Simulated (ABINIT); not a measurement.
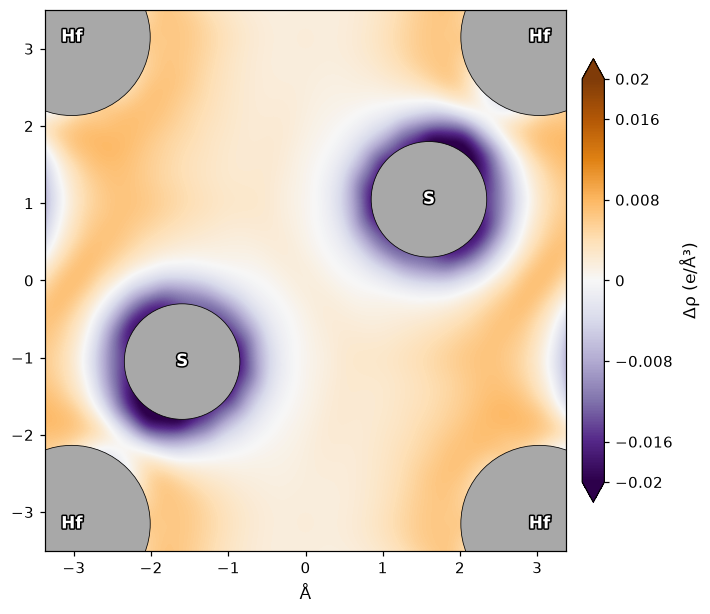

HfS2. Difference of the valence pseudo-densities of two functionals at the same geometry, on the (110) plane of the calculation cell: one of BLYP and LDA less the other.

Space group P-3m1; a structure from a database of computed crystals, not necessarily the ambient phase.

Both computed with ABINIT (plane waves, PAW), on the same k-point mesh. Grey discs cover the atomic cores.

Which was subtracted from which, and what does the map show?

Answer. It is LDA less BLYP. Against BLYP, LDA gives more density around Hf (+0.005 e/Å³ on average at 1.2 Å from the nucleus), less density around S (−0.012 e/Å³ on average at 0.9 Å from the nucleus) and more density in the space between the atoms (+0.003 e/Å³ on average).

Wall times with 3 atoms in the input: LDA single point, 55 s; BLYP single point, 56 s. They ran on one thread of Arm Neoverse V2. Launch command: `abinit run.abi > log 2>&1`. Each time covers all that its run computed. The hosts were shared, so the times are rough.
